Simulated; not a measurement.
System: NbH₂, space group Fm-3m (No. 225), 3 atoms in the cell, a database entry, rescaled.

```cif
data_structure
_symmetry_space_group_name_H-M 'P 1'
_symmetry_Int_Tables_number 1
_cell_length_a 3.2274
_cell_length_b 3.2274
_cell_length_c 3.2274
_cell_angle_alpha 60.000
_cell_angle_beta 60.000
_cell_angle_gamma 60.000
_cell_volume 23.77
loop_
_atom_site_label
_atom_site_type_symbol
_atom_site_fract_x
_atom_site_fract_y
_atom_site_fract_z
_atom_site_occupancy
Nb1 Nb 0.00000 0.00000 0.00000 1
H1 H 0.25000 0.25000 0.25000 1
H2 H 0.75000 0.75000 0.75000 1
```

DFT with r2SCAN, PAW plane waves, no spin polarisation, 13×13×13 k mesh, 500 eV cutoff, Fermi-Dirac smearing of 0.013 eV.

Predict the main features of the band structure. The path is Γ–X–U–K–Γ–L–W–X.

A metal: 2 bands cross the Fermi level along this path. Bands cross the Fermi level on Γ–X, K–Γ, Γ–L and L–W, and not on X–U, U–K and W–X. At X the nearest levels lie 4.51 eV below and 2.89 eV above the Fermi level.

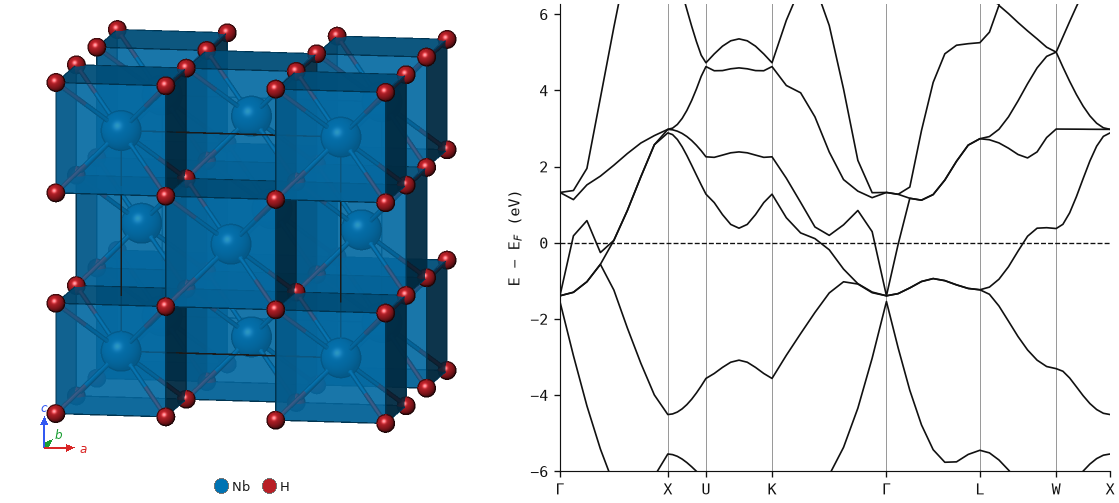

Band structure, beside the structure. Energies are counted from the Fermi level. The path runs straight from each named point to the next.

Run time: the run behind this (3 atoms in its input) took 22 s of wall time on one thread (processor not recorded). The program was a development build.
